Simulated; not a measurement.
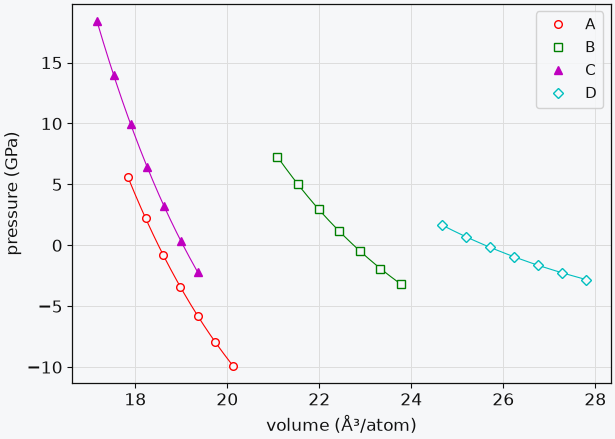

The figure shows the pressure against volume, with one curve for each compound, for MgBr₂, MoS₂, PtS₂ and SnS₂ (all in space group P-3m1 (No. 164)). The labels are replaced by letters.

Calculation: all-electron LAPW DFT, no spin polarisation; energies at scaled volumes of the given cell, shape and fractions fixed, counted from the fit's minimum, third-order Birch-Murnaghan fit. Level: PBEsol.

| setting | value |
| --- | --- |
| occupations | Fermi–Dirac |
| smearing width | 0.05 eV |
| potentials | all electron LAPW, scalar relativistic |

**Which letter stands for which compound?**

A: MoS2; B: SnS2; C: PtS2; D: MgBr2.

Note: spin-orbit coupling left out, heavy elements (PtS2); the atomic fractions, and in a volume scan the shape, are frozen while scaling, which makes layered, chain and framework solids too stiff.

Run times: 4 timed runs behind this (PBEsol equation of state; inputs of 3 atoms) took 47 s to 1.9 min of wall time each, on 2 threads of Arm Neoverse V1 or Arm Neoverse V2. The hosts were shared, and the program was a development build.
